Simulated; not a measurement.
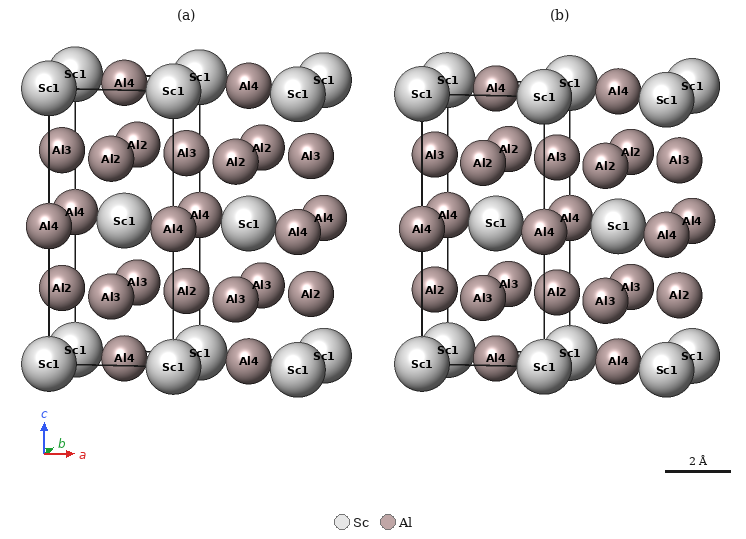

The structure of a crystal of ScAl₃ (set up in I4/mmm) before (left) and after (right) a relaxation, at one scale.

The picture is a spheres-only view of the conventional cell (2 times the calculation's cell), repeated 2 × 1 × 1 with one cell outlined, seen slightly off an axis. Lengths and directions refer to the drawn axes.

Case: relaxed at 15 GPa.

All numbers below come from an electronic-structure code, DFT PBE, scalar-relativistic, plane waves, PAW.

The input:
```yaml
crystal:
  lattice:
    - [-1.9608841349, 1.9608841349, 4.2768031125]
    - [1.9608841349, -1.9608841349, 4.2768031125]
    - [1.9608841349, 1.9608841349, -4.2768031125]
  atoms:
    - { symbol: Sc, position: [0.0, 0.0, 0.0] }
    - { symbol: Al, position: [0.75, 0.25, 0.5] }
    - { symbol: Al, position: [0.25, 0.75, 0.5] }
    - { symbol: Al, position: [0.5, 0.5, 0.0] }
basis:
  ecutwfc: 420
kpoints:
  mp_grid: { grid: [16, 16, 16] }
hamiltonian:
  xc: pbe
scf:
  occupations: { method: fermi_dirac, width: 0.15 }
output:
  forces: true
  stress: true
  eigenvalues: true
relax:
  adjacent_minimum: "off"
  f_tol: 0.001
  max_steps: 60
  cell: { stress_tol: 0.02, p_target: 15.0 }
```

Launched with:
```bash
dft run input.yaml --threads 1 --pin off --max-ram 3072MiB --backend cpu --events-out ev --progress --plain --runs-dir out
```

> What changed between the two?

No atom moves by more than 0.005 Å relative to the cell. The drawn cell changes as follows: a = b 3.922 → 3.853 Å (−1.8 %), c 8.554 → 8.380 Å (−2.0 %); the volume changes by −5.4 %. Near-neighbour distances that change, for instance: Sc1–Al2 2.901 → 2.846 Å, Al2–Al4 2.901 → 2.846 Å, Sc1–Al4 2.773 → 2.725 Å, Al2–Al3 2.773 → 2.725 Å. The space group stays I4/mmm (No. 139). The energy rises by 63.3 meV per atom in 3 accepted moves (6 points after the start). With the target pressure of 15 GPa, the enthalpy E + pV changes by −20.4 meV per atom. All forces vanish by symmetry, so only the cell relaxes. The pressure goes from 8.00 to 15.00 GPa. The line search rejected the trial step at point 1 of the run, counted from 0. At 2 points the geometry stayed and the basis and grid were re-selected for the new cell (energy shift of 0.3 meV per atom at most each time).

Timing: the PBE cell relaxation behind this (4 atoms in its input) took 2.5 min of wall time on one thread of Intel Xeon Platinum 8259CL (Skylake/Cascade Lake), with a peak memory of 0.68 GiB. The host was shared, and the program was a development build.
